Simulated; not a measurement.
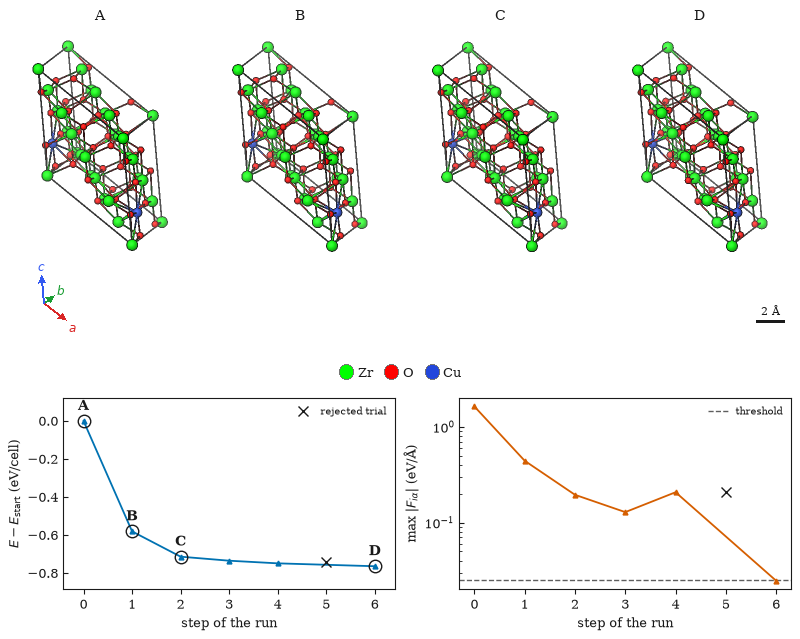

Frames of a relaxation of a defect cell of composition Zr16CuO32, marked on the history of the run. The picture is a ball-and-stick view of the cell of the calculation, seen slightly off an axis.

Case: Cu interstitial, charge +0, atoms relaxed at the host's cell.

Method: DFT PBE, scalar-relativistic, plane waves, PAW. Set-up: plane-wave cutoff 420 eV; k-point mesh 2 × 2 × 2; occupations gaussian; smearing width 0.01 eV; mesh shifted by (0.5, 0.5, 0.5); collinear spin; atoms relaxed in a fixed cell; force threshold 0.025 eV/Å; at most 45 steps.

> Describe the path.

Over 5 accepted moves (6 points after the start) the energy falls by 0.764 eV per cell of the calculation. The largest force component goes from 1.6 to 0.025 eV/Å. The line search rejected the trial step at point 5 of the run, counted from 0. The largest moves, 0.13 Å, are those of Zr atoms. Largest moves by element: Zr 0.13 Å, O 0.07 Å. Cu stays in place. The lattice vectors keep their values. Some distances before and after: O–Zr 2.431 → 2.566 Å, Cu–Zr 2.560 → 2.694 Å, O–Zr 2.431 → 2.322 Å, Cu–Zr 2.641 → 2.741 Å. Bond angles that change, for instance: Zr–O–Zr 121.3° → 126.7°, Zr–O–Cu 76.1° → 79.7°, Zr–O–Zr 121.3° → 117.7°. The program noted that the starting moments weren't kept. Cost: 97 s on 4 threads of AMD EPYC 9R45 96-Core Processor (Zen 5), on a shared host, peak memory 3.1 GiB. From step 0 to 1: Zr atoms move most (0.09 Å), energy −0.580 eV per cell of the calculation. From step 1 to 2: Zr atoms move most (0.03 Å), energy −0.133 eV per cell of the calculation. From step 2 to 6: O atoms move most (0.05 Å), energy −50.2 meV per cell of the calculation.

```json
{"step": "0", "E − E(0), meV/atom": "0.00", "largest force component, eV/Å": "1.6375", "note": ""}
{"step": "1", "E − E(0), meV/atom": "-11.85", "largest force component, eV/Å": "0.4433", "note": ""}
{"step": "2", "E − E(0), meV/atom": "-14.56", "largest force component, eV/Å": "0.1953", "note": ""}
{"step": "3", "E − E(0), meV/atom": "-14.99", "largest force component, eV/Å": "0.1287", "note": ""}
{"step": "4", "E − E(0), meV/atom": "-15.27", "largest force component, eV/Å": "0.2078", "note": ""}
{"step": "5", "E − E(0), meV/atom": "-15.10", "largest force component, eV/Å": "0.2064", "note": "rejected"}
{"step": "6", "E − E(0), meV/atom": "-15.58", "largest force component, eV/Å": "0.0247", "note": ""}
```
